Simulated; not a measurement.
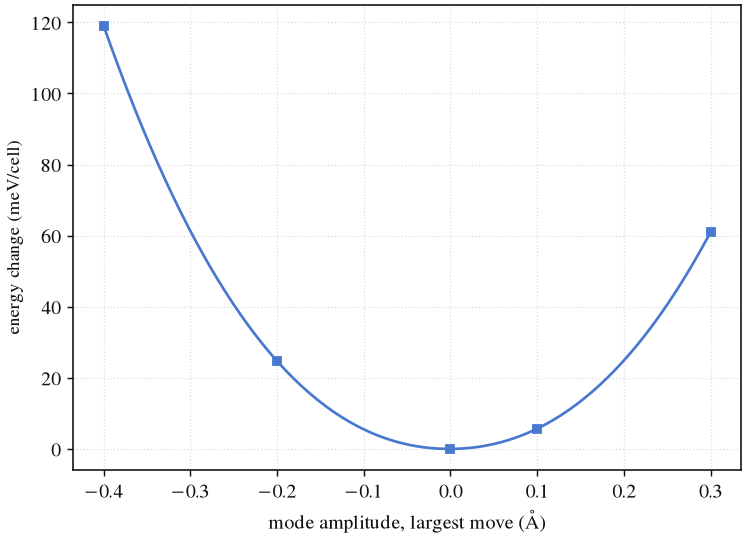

The figure shows the energy change against mode amplitude for InAs, space group Fm-3m (No. 225).

The given structure:
```xyz
4
Lattice="0.0000 -2.8265 -2.8265 0.0000 2.8265 -2.8265 5.6529 0.0000 0.0000" Properties=species:S:1:pos:R:3 pbc="T T T"
In    0.0000    0.0000   -2.8265
In    2.8265    0.0000    0.0000
As    2.8265    0.0000   -2.8265
As    0.0000    2.8265   -2.8265
```

Displacement pattern for amplitude 1 (x, y, z for each atom, in the order of the cell):
```json
{"atom": "In1", "x": "0.00", "y": "1.00", "z": "0.00"}
{"atom": "In2", "x": "0.00", "y": "-1.00", "z": "0.00"}
{"atom": "As3", "x": "0.00", "y": "-0.87", "z": "0.00"}
{"atom": "As4", "x": "0.00", "y": "0.87", "z": "0.00"}
```

Method: a normal mode of the cell frozen into a crystal at growing amplitude, by plane-wave density functional theory with PAW datasets, free energies less that of the undisturbed cell; scalar-relativistic. Level: PBEsol, no spin polarisation.

```tsv
setting	value
wave cutoff	420 eV
k mesh	16×16×12
occupations	Gaussian
smearing width	0.15 eV
k shift	(0, 0, 0) (mesh steps)
start	relaxed
```

Question: Is the given structure stable along this path?

Answer: Yes: the energy rises on both sides of the starting structure, which is therefore a minimum along this path.

Cost: 5 of the runs behind this (PBEsol single point; inputs of 4 atoms) needed 84 s to 3 min of wall time each (median 2.4 min), on 2 threads of Intel Xeon at 2.5 GHz (Skylake/Cascade Lake). Launch command: `dft run input.yaml --threads 2 --pin off --max-ram 5120MiB --backend cpu --events-out ev --progress --plain --runs-dir out`. The hosts were shared, and the program was a development build.
